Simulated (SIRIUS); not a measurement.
System: ScAs (space group Fm-3m).

Calculation (SIRIUS 7.12.0): all-electron LAPW DFT, no spin polarisation; energies at scaled volumes of the given cell, shape and fractions fixed, counted from the fit's minimum, third-order Birch-Murnaghan fit. All runs: no spin polarisation.

```tsv
setting	value
k mesh	8×8×8
occupations	Fermi–Dirac
smearing width	0.05 eV
potentials	all electron FP LAPW
```

Describe the result: the energy against volume, with one curve for each functional. The cases: PBEsol; AM05; WC; LDA.

The fitted equilibrium volumes, smallest first, are LDA 19.192, AM05 19.787, PBEsol 19.804, WC 19.853 Å³/atom. The fitted bulk moduli, smallest first, are AM05 91.3, PBEsol 92.6, WC 92.6, LDA 99.5 GPa.

PBEsol:
```tsv
volume (Å³/atom)	energy (meV/atom)
19.17	6.25
19.58	0.74
19.98	0.46
20.39	4.85
20.80	13.29
21.21	25.58
21.61	41.30
```

AM05:
```tsv
volume (Å³/atom)	energy (meV/atom)
19.17	5.84
19.58	0.62
19.98	0.54
20.39	5.05
20.80	13.53
21.21	25.79
21.61	41.42
```

WC:
```tsv
volume (Å³/atom)	energy (meV/atom)
19.17	7.28
19.58	1.12
19.98	0.24
20.39	4.08
20.80	12.00
21.21	23.81
21.61	39.08
```

LDA:
```tsv
volume (Å³/atom)	energy (meV/atom)
19.17	0.02
19.58	2.27
19.98	9.46
20.39	21.04
20.80	36.39
21.21	55.34
21.61	77.48
```

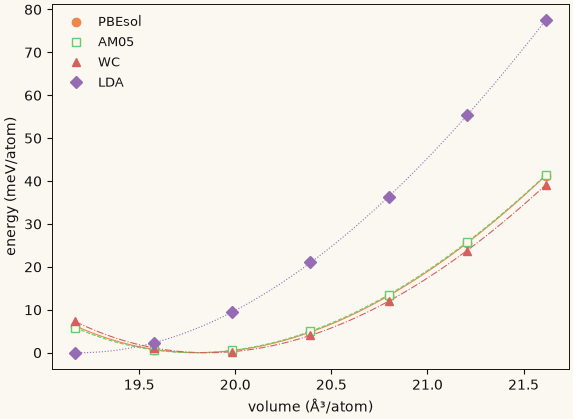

Caveats: the fit and the printed pressures may not fully agree, or the minimum may lie near the end of the range (LDA).

Wall times with 2 atoms in the input: LDA equation of state, 5.2 min; AM05 equation of state, 5.2 min; WC equation of state, 5.3 min; PBEsol equation of state, 6 min. They ran on one thread of AMD EPYC 7B13 (Zen 3) or Arm Neoverse V1. Each time covers all that its run computed. The hosts were shared with other jobs, which can slow a run.
